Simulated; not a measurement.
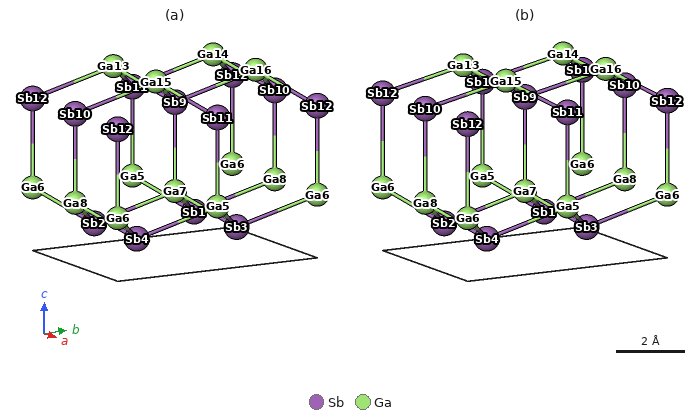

The structure of a slab of composition GaSb (cut from the F-43m phase) before (left) and after (right) a constrained relaxation, at one scale.

A ball-and-stick model of the cell of the calculation, outlined in the plane, without the vacuum (origin shifted), seen slightly off an axis.

Case: clean slab, lower planes held. The slab is the (1 1 1) face of GaSb. 8 atoms are held fixed.

All numbers below come from DFT PBE+D3(BJ), scalar-relativistic, plane waves, PAW.

Input file:
```yaml
crystal:
  lattice:
    - [8.6680824697, 0.0, 0.0]
    - [-4.3340412349, 7.5067796209, 0.0]
    - [0.0, 0.0, 20.4234123123]
  atoms:
    - { symbol: Sb, position: [0.5, 0.0, 0.391707315] }
    - { symbol: Sb, position: [0.5, 0.5, 0.391707315] }
    - { symbol: Sb, position: [0.0, 0.0, 0.391707315] }
    - { symbol: Sb, position: [0.0, 0.5, 0.391707315] }
    - { symbol: Ga, position: [0.1666666667, 0.8333333333, 0.435024389] }
    - { symbol: Ga, position: [0.1666666667, 0.3333333333, 0.435024389] }
    - { symbol: Ga, position: [0.6666666667, 0.8333333333, 0.435024389] }
    - { symbol: Ga, position: [0.6666666667, 0.3333333333, 0.435024389] }
    - { symbol: Sb, position: [0.6666666667, 0.8333333333, 0.564975611] }
    - { symbol: Sb, position: [0.6666666667, 0.3333333333, 0.564975611] }
    - { symbol: Sb, position: [0.1666666667, 0.8333333333, 0.564975611] }
    - { symbol: Sb, position: [0.1666666667, 0.3333333333, 0.564975611] }
    - { symbol: Ga, position: [0.3333333333, 0.6666666667, 0.608292685] }
    - { symbol: Ga, position: [0.3333333333, 0.1666666667, 0.608292685] }
    - { symbol: Ga, position: [0.8333333333, 0.6666666667, 0.608292685] }
    - { symbol: Ga, position: [0.8333333333, 0.1666666667, 0.608292685] }
basis:
  ecutwfc: 420
kpoints:
  mp_grid: { grid: [3, 3, 1] }
hamiltonian:
  xc: pbe
  dispersion: d3bj
scf:
  occupations: { method: gaussian, width: 0.1 }
output:
  forces: true
  eigenvalues: true
  write_density: true
  write_potential: true
  elf: true
  volumetric_format: npy
relax:
  adjacent_minimum: "off"
  f_tol: 0.03
  max_steps: 70
  constraints: [{ sites: [0, 1, 2, 3, 4, 5, 6, 7] }]
efield:
  axis: 3
  dipole_correction: true
  ramp_width: 0.04
```

Run as
```bash
dft run input.yaml --threads 4 --pin off --max-ram 10240MiB --backend cpu --events-out ev --progress --plain --runs-dir out
```

Q: Describe what moved and what it gained.

A: The largest moves, 0.15 Å, are those of Sb9, Sb10, Sb11 and Sb12. Sb9 goes along the normal (+c). Largest moves by element: Sb 0.15 Å, Ga 0.03 Å. The cell stays as it was. Among the contacts that change: Ga5–Sb11 2.654 → 2.807 Å, Sb10–Ga14 2.654 → 2.615 Å. Bond angles that change, for instance: Ga8–Sb10–Ga14 109.5° → 106.9°, Ga14–Sb10–Ga15 109.5° → 112.0°, Sb9–Ga13–Sb11 109.5° → 112.0°. Over 4 geometry steps the energy falls by 0.208 eV per cell of the calculation. The largest force component left free by the constraints goes from 0.82 to 0.014 eV/Å.

Run time: a run of the PBE+D3(BJ) relaxation behind this (16 atoms in its input) took 23 s of wall time on 4 threads of AMD EPYC 9R45 (Zen 5), with a peak memory of 2.5 GiB. The host was shared with other jobs. The program was a development build.
